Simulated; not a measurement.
# Zr₁₆O₃₃ (cell with a defect): what the fields show

Zr₁₆O₃₃ (cell with a defect), 49 atoms, a = 8.98 Å, b = 8.98 Å, c = 8.98 Å, α = 107.28°, β = 110.35°, γ = 110.81°.

Level of theory: DFT PBE, scalar-relativistic, plane waves, PAW.

Core electrons are frozen (PAW), and the valence fields are smoothed inside the atomic spheres.

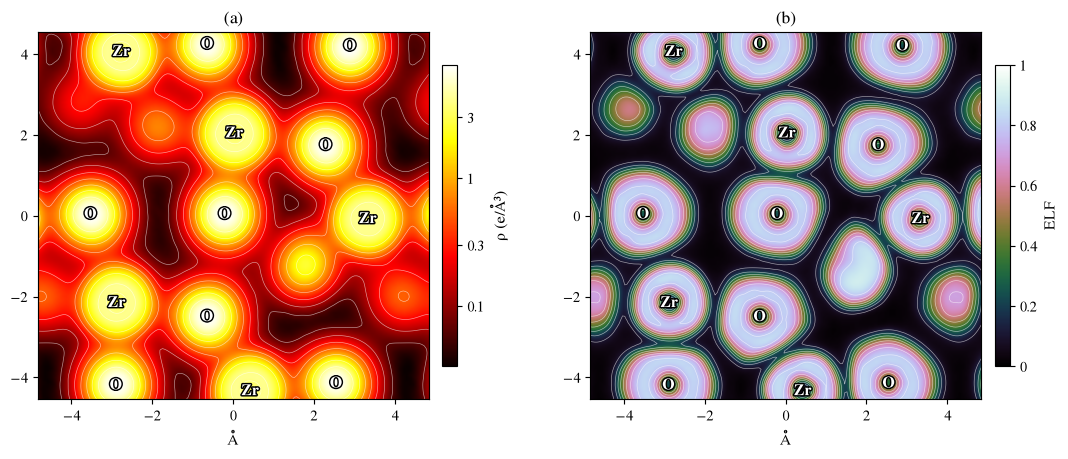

Figure 1. (a) valence electron density; (b) electron localisation function on the (001) plane of the calculation cell.

> What do the fields say about this system?

- The plane passes through Zr and O nuclei.
- Atoms just off the plane (O, 0.5 Å away) can leave unmarked features too.
- Zr–O (2.03 Å): the density is about 0.82 e/Å³ at the midpoint; the ELF peaks at about 0.85 in the valence shell of O, 0.6 Å from its nucleus, and drops to about 0.25 between the two atoms: no shared electron pair shows on this line.
- Zr–O (2.10 Å): ρ at the midpoint is about 0.68 e/Å³; the ELF peaks at about 0.85 in the valence shell of O, 0.6 Å from its nucleus, and drops to about 0.20 between the two atoms: no shared electron pair shows on this line.
- Zr–O (2.15 Å): ρ at the midpoint is about 0.6 e/Å³; the ELF peaks at about 0.85 in the valence shell of O, 0.6 Å from its nucleus, and drops to about 0.20 between the two atoms (no shared electron pair shows on this line).
- Zr–O (2.29 Å): the density is about 0.43 e/Å³ at the midpoint; the ELF peaks at about 0.85 in the valence shell of O, 0.6 Å from its nucleus, and drops to about 0.15 between the two atoms; no shared electron pair shows on this line.
- Between the atoms the lowest density in this plane is 0.03 e/Å³.
- The features right at Zr lie inside the PAW spheres, where the map follows smoothed inner orbitals and isn't to be read closely.

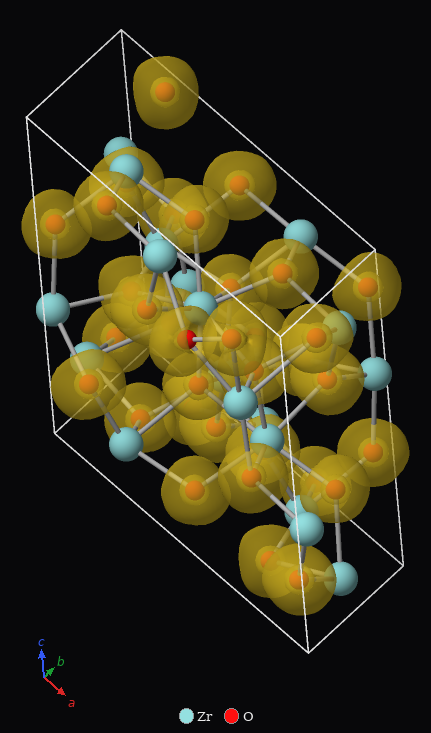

Figure 2. Isosurface of the electron localisation function at 0.7 (yellow), seen slightly off an axis. Only the valence region is drawn (cores and ρ < 0.01 e/Å³ removed). Sticks mark near contacts.

> What do the ELF domains correspond to?

At this value the surface marks out 33 regions wrapped around O (the valence shell of each), counted in one cell of 49 atoms. Regions shared between cells count once.


O–O (1.46 Å): the ELF peaks at about 0.70 between the atoms.

> Metal or insulator at this level of theory?

It is gapped, with a Kohn–Sham gap of 3.7 eV at the computed k-points (the band edges may lie off the mesh, which would make the gap smaller).

A run of the PBE relaxation behind this (49 atoms in its input) took 6.5 min (wall time) on 4 threads of AMD EPYC 7R43 (Zen 3), with a peak memory of 2.8 GiB. Command: `dft run input.yaml --threads 4 --pin off --max-ram 10240MiB --backend cpu --events-out ev --progress --plain --runs-dir out`. The host was shared with other jobs. The program was a development build.
